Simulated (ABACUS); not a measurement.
## Electronic structure of Nb₄N₃ in real space

```cif
data_structure
_symmetry_space_group_name_H-M 'P 1'
_symmetry_Int_Tables_number 1
_cell_length_a 4.4292
_cell_length_b 4.4292
_cell_length_c 5.3650
_cell_angle_alpha 114.380
_cell_angle_beta 114.380
_cell_angle_gamma 90.000
_cell_volume 85.45
loop_
_atom_site_label
_atom_site_type_symbol
_atom_site_fract_x
_atom_site_fract_y
_atom_site_fract_z
_atom_site_occupancy
Nb1 Nb 0.49092 0.99187 0.98893 1
Nb2 Nb 0.25493 0.26075 0.51157 1
Nb3 Nb 0.74617 0.75854 0.49804 1
Nb4 Nb 0.00308 0.48672 0.99760 1
N1 N 0.00366 0.99425 0.00045 1
N2 N 0.76348 0.24923 0.49965 1
N3 N 0.23543 0.74323 0.49556 1
```

Space group P1; a structure from a database of computed crystals, not necessarily the ambient phase; changed on purpose from its base cell (atoms moved at random by about 0.05 A); not relaxed (largest force 0.8 eV/Å); computed pressure about −4 GPa in this cell.

These are results of Kohn-Sham DFT of a periodic cell, PBE, PseudoDojo NC SR 0.4.1 PBE standard in ABACUS 3.10.1, not measurements.

The density is the valence pseudo-density of a pseudopotential calculation; it isn't the true density close to the nuclei.

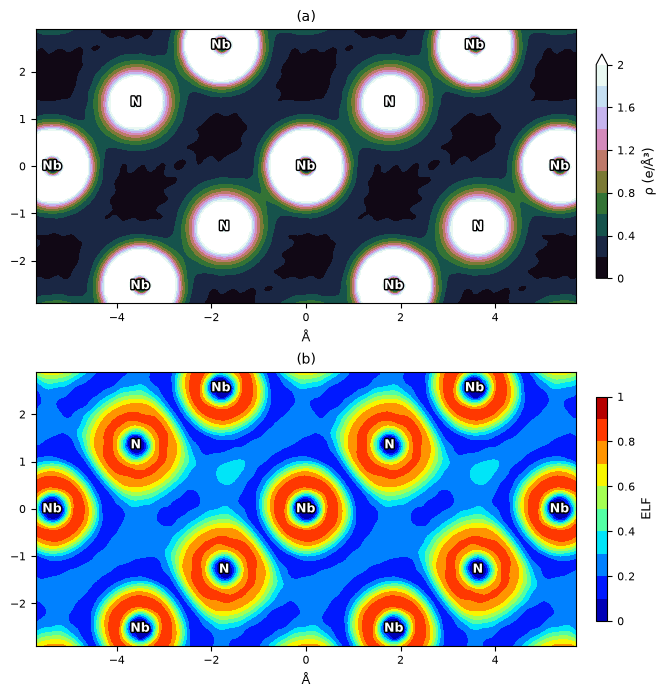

Figure 1. (a) valence charge density (pseudo); (b) ELF on the (11̄0) plane of the conventional cell.

> What does the map show?

The plane passes through Nb and N nuclei. Nb–N (2.15 Å): the density is about 0.61 e/Å³ at the midpoint; the ELF peaks at about 0.85 in the valence shell of N, 0.6 Å from its nucleus, and drops to about 0.15 between the two atoms; no localised pair shows between them. Nb–N (2.17 Å): ρ at the midpoint is about 0.58 e/Å³; the ELF peaks at about 0.85 in the valence shell of N, 0.6 Å from its nucleus, and drops to about 0.15 between the two atoms: no shared electron pair shows on this line. Nb–N (2.23 Å): ρ at the midpoint is about 0.51 e/Å³; the ELF peaks at about 0.85 in the valence shell of N, 0.6 Å from its nucleus, and is about 0.15 at the midpoint; no shared electron pair shows on this line. Between the atoms the lowest density in this plane is 0.15 e/Å³. The features right at Nb lie inside the core regions, where the map follows smoothed inner orbitals and isn't to be read closely.

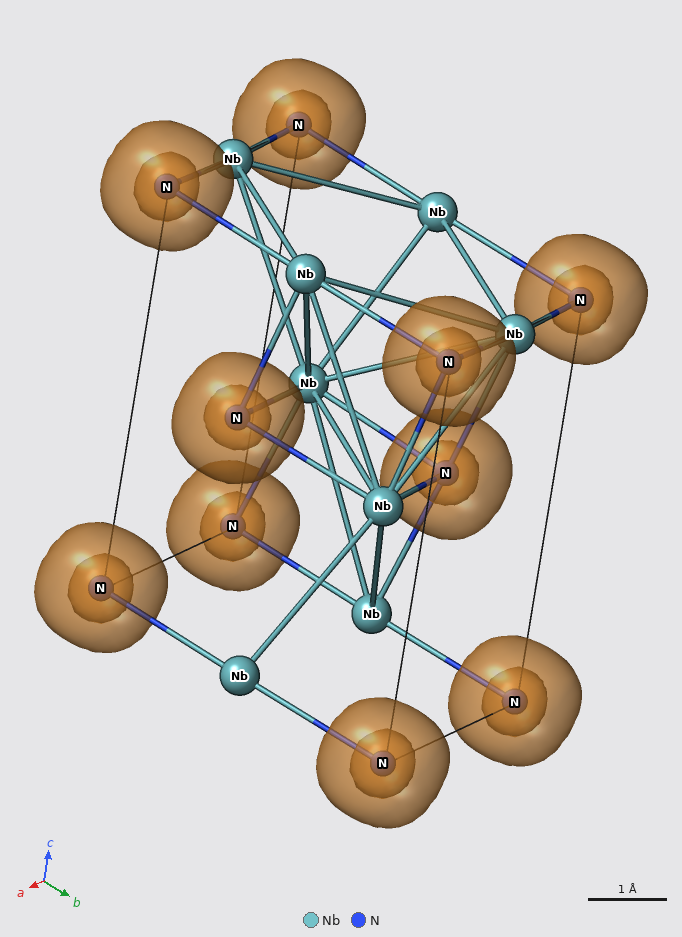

Figure 2. Isosurface of the ELF at 0.7 (orange), seen slightly off an axis. Only the valence region is drawn (cores and ρ < 0.01 e/Å³ removed). Sticks mark near contacts.

> Where are the electrons localised?

At this value the surface marks out three regions wrapped around N (the valence shell of each), counted in one cell of 7 atoms. Regions shared between cells count once. Profiles from the grid: Nb–Nb (3.01 Å): the ELF is about 0.30 at the midpoint; no shared electron pair shows on this line.

Run time: the PBE single point behind this (7 atoms in its input) took 23 min of wall time on 4 MPI ranks of Intel Xeon Platinum 8488C (Sapphire Rapids). Launch command: `OMP_NUM_THREADS=1 mpirun -np 4 abacus > log`. The host was shared, so the time is rough.
